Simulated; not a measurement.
**From B to Al**

System: B (1 atom in the cell).
Method of run 1: DFT PBE+D3(BJ), scalar-relativistic, plane waves, PAW, no spin polarisation.
System of run 2: Al (1 atom in the cell).

On run 1: The structure was made by swapping elements on the sites of another compound; it need not be a known phase. On run 2: The structure was made by swapping elements on the sites of another compound; it need not be a known phase. It belongs to a series of runs on one base structure; here: Tl -> Al on all its sites. Text and figures count atoms from 1; the logs count them from 0 in places.

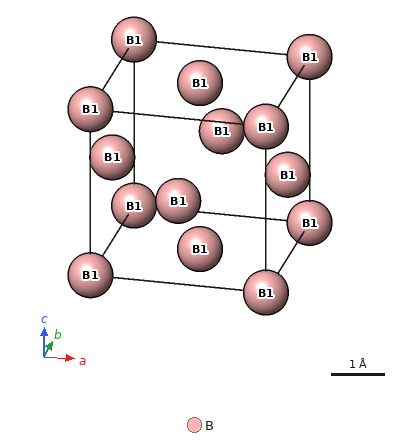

The input geometry (ball-and-stick view of the cell 4 times as large as that of the calculation, set on its symmetry axes, seen at an oblique angle; atoms are numbered from 1 in the order of the input).

Input, run 1:
```yaml
crystal:
  lattice:
    - [0.0, 1.7157029075, 1.7157029075]
    - [1.7157029075, 0.0, 1.7157029075]
    - [1.7157029075, 1.7157029075, 0.0]
  atoms:
    - { symbol: B, position: [0.0, 0.0, 0.0] }
basis:
  ecutwfc: 420
kpoints:
  mp_grid: { grid: [8, 8, 8] }
hamiltonian:
  xc: pbe
  dispersion: d3bj
scf:
  occupations: { method: gaussian, width: 0.1 }
output:
  forces: true
  stress: true
  eigenvalues: true
```

Command:
```bash
dft run input.yaml --threads 1 --pin off --max-ram 2560MiB --backend cpu --events-out ev --progress --plain --runs-dir out
```

Hardware: 1 thread of Intel Xeon @ 2.50GHz (Skylake/Cascade Lake), 192 GiB of memory available, shared host.

Output, shortened to warnings, some set-up lines, iterations and results (run 1):
```
Basis set: ecut = 420 eV, 181 PW (Γ), exchange–correlation on 36×36×36 points (8 copies of the dense FFT grid, shifted against one another)
Symmetry: 48 space group operations
k-points: 29 of 512
Initial density: superposition of atomic densities (neutral atoms: chi_scale 0, normalization atom), corrected by the library's trained network
[...]
SCF iter   1: F=—  HF=-153.958086 eV  |F-HF|=—  |Δ(HF+E_count)|=         —  Δρ=1.30e-3  dr2=1.12e-4  ethr=1.77e-3  ⟨swp⟩=4.3  Hψ=1279  notcnv=0
SCF iter   2: F=—  HF=-153.958074 eV  |F-HF|=—  |Δ(HF+E_count)|=   1.13e-5  Δρ=8.14e-4  dr2=4.27e-5  ethr=3.72e-6  ⟨swp⟩=1.3  Hψ=415  notcnv=0
SCF iter   3: F=—  HF=-153.958126 eV  |F-HF|=—  |Δ(HF+E_count)|=   5.20e-5  Δρ=1.95e-4  dr2=3.27e-6  ethr=1.42e-6  ⟨swp⟩=1.5  Hψ=183  notcnv=0
SCF iter   4: F=—  HF=-153.958125 eV  |F-HF|=—  |Δ(HF+E_count)|=   9.91e-7  Δρ=8.72e-5  dr2=6.28e-7  ethr=1.09e-7  ⟨swp⟩=1.0  Hψ=161  notcnv=0
SCF iter   5: F=-153.958125 eV  HF=-153.958125 eV  |F-HF|=1.33e-9  |Δ(HF+E_count)|=   2.37e-7  Δρ=6.60e-6  dr2=3.65e-9  ethr=2.09e-8  ⟨swp⟩=1.7  Hψ=189  notcnv=0
SCF iter   6: F=-153.958125 eV  HF=-153.958125 eV  |F-HF|=1.72e-10  |Δ(HF+E_count)|=   1.17e-9  Δρ=2.34e-6  dr2=4.52e-10  ethr=1.22e-10  ⟨swp⟩=3.0  Hψ=614  notcnv=0
SCF 1 converged in 6 iterations: F = -153.958125 eV  dr2 = 4.52e-10
SCF converged after 6 iterations
Free energy (F): -153.958125 eV
Harris-Foulkes:  -153.958125 eV  (|F-HF|=1.72e-10)
Internal energy: -153.955089 eV  (E = F + TS)
E sigma→0 (E₀):  -153.956607 eV
Entropy (-TS):   -0.003036 eV (-3.036 meV/atom)
Fermi energy:    6.948466 eV
--- Per-component energies (eV) ---
  E_band       = 4.811842
  E_kinetic    = 36.814962
  E_local      = -10.499113  (includes V_loc(G=0)·N_el)
  E_nonlocal   = 12.567778
  E_hartree    = 0.914009
  E_xc         = -28.687964
  E_vxc        = -33.681159  (∫ρ·V_xc dr)
  E_paw        = -78.092448  (= ΣΔE_a)
  E_vpaw       = -2.218607  (= ΣTr[D̂ρ^β])
  E_aug_tail   = -0.000001  (compensation charges beyond the density's cutoff)
  E_ewald      = -86.580184
  E_disp       = -0.392127  (pairwise vdW)
  E_smearing   = -0.003036  (= −TS)
  E_closure    = -0.000000  (closes the sum)
  Σ components = -153.958125   (vs F -153.958125, Δ=0.00e0)
--- Forces (eV/Å), atoms counted from 1 ---
  atom   1  B      0.00000000     0.00000000     0.00000000
  max |Σ_I F_I| component: 8.22e-33 eV/Å
--- Stress (GPa, compression-positive) ---
      -49.292359       0.000000       0.000000
        0.000000     -49.292359      -0.000000
        0.000000      -0.000000     -49.292359
  P = ⅓ Tr σ = -49.2924 GPa (-492.924 kbar)
```

For run 2 the input was changed thus:
```diff
-    - [0.0, 1.7157029075, 1.7157029075]
-    - [1.7157029075, 0.0, 1.7157029075]
-    - [1.7157029075, 1.7157029075, 0.0]
+    - [0.0, 2.16762012, 2.16762012]
+    - [2.16762012, 0.0, 2.16762012]
+    - [2.16762012, 2.16762012, 0.0]
-    - { symbol: B, position: [0.0, 0.0, 0.0] }
+    - { symbol: Al, position: [0.0, 0.0, 0.0] }
```

How does run 2 compare with run 1?

The total energies belong to different systems, so their difference says nothing on which is more stable or more accurate. The pressure goes from −49.29 to −12.48 GPa. The volume per atom goes from 10.10 to 20.37 Å³. The number of SCF iterations is the same. The plane waves at Γ go from 181 to 411.

Output, shortened to warnings, some set-up lines, iterations and results (run 2):
```
Basis set: ecut = 420 eV, 411 PW (Γ), exchange–correlation on 48×48×48 points (8 copies of the dense FFT grid, shifted against one another)
Symmetry: 48 space group operations
k-points: 29 of 512
Initial density: superposition of atomic densities (neutral atoms: chi_scale 0, normalization atom), corrected by the library's trained network
[...]
SCF iter   1: F=—  HF=-537.612710 eV  |F-HF|=—  |Δ(HF+E_count)|=         —  Δρ=1.36e-3  dr2=3.98e-4  ethr=1.77e-3  ⟨swp⟩=4.6  Hψ=1493  notcnv=0
SCF iter   2: F=—  HF=-537.612666 eV  |F-HF|=—  |Δ(HF+E_count)|=   4.42e-5  Δρ=6.54e-4  dr2=9.20e-5  ethr=1.33e-5  ⟨swp⟩=1.3  Hψ=418  notcnv=0
SCF iter   3: F=—  HF=-537.612662 eV  |F-HF|=—  |Δ(HF+E_count)|=   4.06e-6  Δρ=3.43e-5  dr2=3.25e-7  ethr=3.07e-6  ⟨swp⟩=1.0  Hψ=162  notcnv=0
SCF iter   4: F=-537.612662 eV  HF=-537.612662 eV  |F-HF|=5.92e-10  |Δ(HF+E_count)|=   3.86e-8  Δρ=2.59e-6  dr2=1.24e-9  ethr=1.08e-8  ⟨swp⟩=2.1  Hψ=203  notcnv=0
SCF iter   5: F=-537.612662 eV  HF=-537.612662 eV  |F-HF|=4.21e-12  |Δ(HF+E_count)|=  5.93e-10  Δρ=1.82e-7  dr2=5.06e-12  ethr=4.15e-11  ⟨swp⟩=1.1  Hψ=163  notcnv=0
SCF iter   6: F=-537.612662 eV  HF=-537.612662 eV  |F-HF|=2.27e-13  |Δ(HF+E_count)|=  5.34e-12  Δρ=8.89e-9  dr2=8.44e-15  ethr=1.00e-12  ⟨swp⟩=1.9  Hψ=578  notcnv=0
SCF 1 converged in 6 iterations: F = -537.612662 eV  dr2 = 8.44e-15
SCF converged after 6 iterations
Free energy (F): -537.612662 eV
Harris-Foulkes:  -537.612662 eV  (|F-HF|=2.27e-13)
Internal energy: -537.609627 eV  (E = F + TS)
E sigma→0 (E₀):  -537.611144 eV
Entropy (-TS):   -0.003034 eV (-3.034 meV/atom)
Fermi energy:    5.959418 eV
--- Per-component energies (eV) ---
  E_band       = 6.123618
  E_kinetic    = 19.941986
  E_local      = 6.514411  (includes V_loc(G=0)·N_el)
  E_nonlocal   = 10.095592
  E_hartree    = 0.117579
  E_xc         = -38.432053
  E_vxc        = -27.248644  (∫ρ·V_xc dr)
  E_paw        = -467.046922  (= ΣΔE_a)
  E_vpaw       = -3.414884  (= ΣTr[D̂ρ^β])
  E_aug_tail   = -0.000002  (compensation charges beyond the density's cutoff)
  E_ewald      = -68.529477
  E_disp       = -0.270741  (pairwise vdW)
  E_smearing   = -0.003034  (= −TS)
  E_closure    = -0.000000  (closes the sum)
  Σ components = -537.612662   (vs F -537.612662, Δ=0.00e0)
--- Forces (eV/Å), atoms counted from 1 ---
  atom   1  Al    -0.00000000    -0.00000000    -0.00000000
  max |Σ_I F_I| component: 3.49e-32 eV/Å
--- Stress (GPa, compression-positive) ---
      -12.478413      -0.000000      -0.000000
        0.000000     -12.478413      -0.000000
        0.000000       0.000000     -12.478413
  P = ⅓ Tr σ = -12.4784 GPa (-124.784 kbar)
```

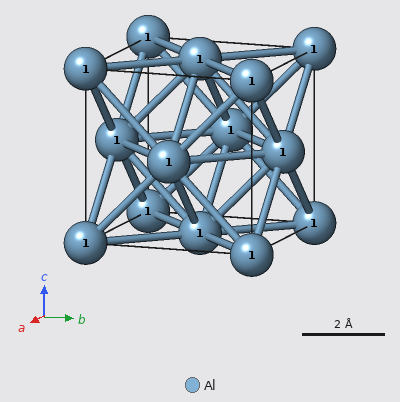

The input structure of run 2 (ball-and-stick view of the cell 4 times as large as that of the calculation, set on its symmetry axes, seen slightly off an axis; atoms are numbered from 1 in the order of the input).

The two runs side by side:

| quantity | run 1 | run 2 |
| --- | --- | --- |
| outcome | converged | converged |
| free energy per atom (eV) | −153.9581 | −537.6127 |
| energy per atom, smearing taken to zero (eV) | −153.9566 | −537.6111 |
| gap on the mesh (eV) | 0.00 | 0.00 |
| pressure (GPa) | −49.29 | −12.48 |
| volume per atom (Å³) | 10.10 | 20.37 |
| largest force (eV/Å) | 0.000 | 0.000 |
| SCF iterations | 6 | 6 |
| irreducible k-points | 29 | 29 |
| plane waves at Γ | 181 | 411 |

For run 1: The cell is under a tension of 49 GPa at this level, so it is not at its volume of zero pressure. For run 2: The cell is under a tension of 12.5 GPa at this level, so it is not at its volume of zero pressure.

Run times: of two timed runs behind this (PBE+D3(BJ) single point), the shorter took 0.43 s of wall time and the longer 0.57 s, on one thread of Intel Xeon Platinum 8259CL (Skylake/Cascade Lake). The machines were shared, so the times are rough. The program was a development build.
